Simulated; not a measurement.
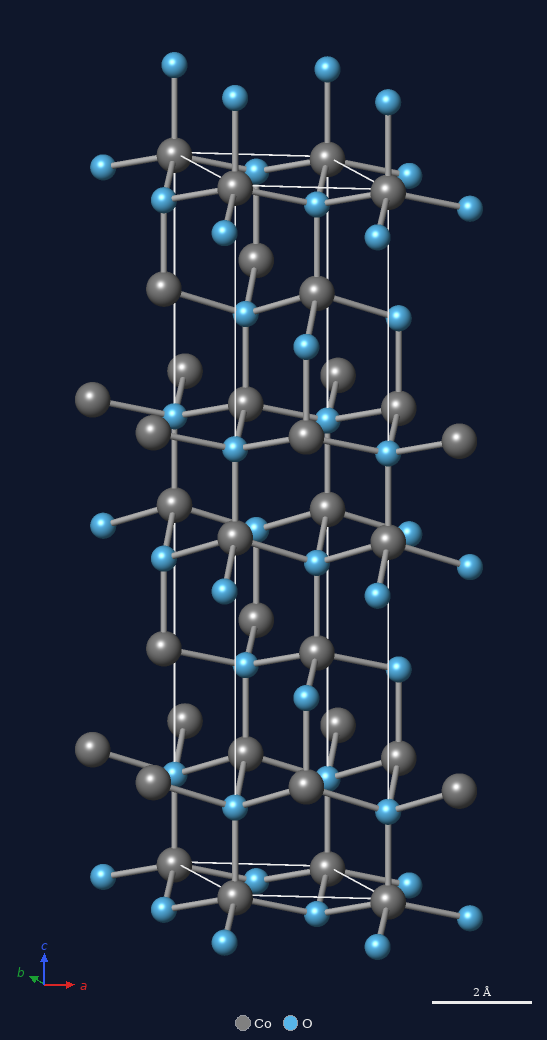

The image is a ball-and-stick drawing of a crystal, viewed slightly off an axis. One conventional unit cell is framed, with atoms on its boundary repeated. Atoms just outside the outline that bond to atoms inside are added. Cell: a = 3.130 Å, b = 3.130 Å, c = 14.816 Å, α = 90.00°, β = 90.00°, γ = 120.00°.

Explain the picture.

- The structure is one of CoO.
- Space group: R3m (No. 160). Lattice: rhombohedral (trigonal R).
- In the cell are 6 Co, 6 O, which makes 6 formula units.
- The neighbours of Co are four O in a tetrahedral arrangement at about 1.9 Å. Around each O lie four Co in a tetrahedral arrangement at about 1.9 Å.
- The bonds build a three-dimensional framework.

The model was built from a structure listed in the Materials Project. Earlier steps of the study may have refined or changed the cell and positions. It was set up as input for a calculation with the program.
